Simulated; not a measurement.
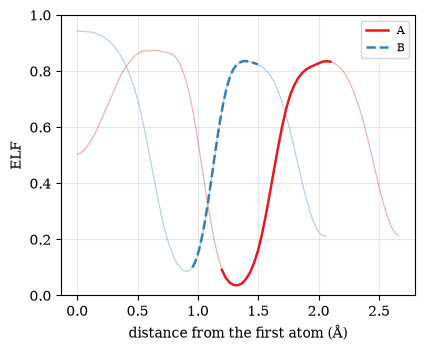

The picture shows: KCrO$_{2}$. Electron localisation function along straight lines between neighbouring atoms. Thin, pale parts lie inside the atomic spheres.

Space group R-3m; Hubbard U of 4.81 eV on Cr d only; site moments Cr: −2.6 μB (×2) in one cell of 8 atoms (parallel moments (a ferromagnetic arrangement) in this solution); spin-polarised.

Method: DFT, PAW plane waves, r2SCAN+U.

Core electrons are frozen (PAW), and the valence fields are smoothed inside the atomic spheres.

```cif
data_structure
_symmetry_space_group_name_H-M 'P 1'
_symmetry_Int_Tables_number 1
_cell_length_a 6.2986
_cell_length_b 6.2986
_cell_length_c 12.5972
_cell_angle_alpha 28.341
_cell_angle_beta 28.341
_cell_angle_gamma 28.341
_cell_volume 99.52
loop_
_atom_site_label
_atom_site_type_symbol
_atom_site_fract_x
_atom_site_fract_y
_atom_site_fract_z
_atom_site_occupancy
K1 K 0.00000 0.00000 0.00000 1
K2 K 0.00000 0.00000 0.50000 1
O1 O 0.22410 0.22410 0.11205 1
O2 O 0.22410 0.22410 0.61205 1
O3 O 0.77590 0.77590 0.38795 1
O4 O 0.77590 0.77590 0.88795 1
Cr1 Cr 0.50000 0.50000 0.25000 1
Cr2 Cr 0.50000 0.50000 0.75000 1
```

### Which curve belongs to which contact (Cr–O and K–O)? The first atom named is at distance zero.

Curve A: K–O (2.66 Å): the ELF is about 0.05 at the midpoint: a closed-shell, largely ionic contact. Curve B: Cr–O (2.06 Å): the ELF peaks at about 0.85 in the valence shell of O, 0.7 Å from its nucleus, and is about 0.20 at the midpoint; no shared electron pair shows on this line.

Run time: the run behind this (8 atoms in its input) took 2.7 min (wall time) on one thread (processor not recorded). The program was a development build.
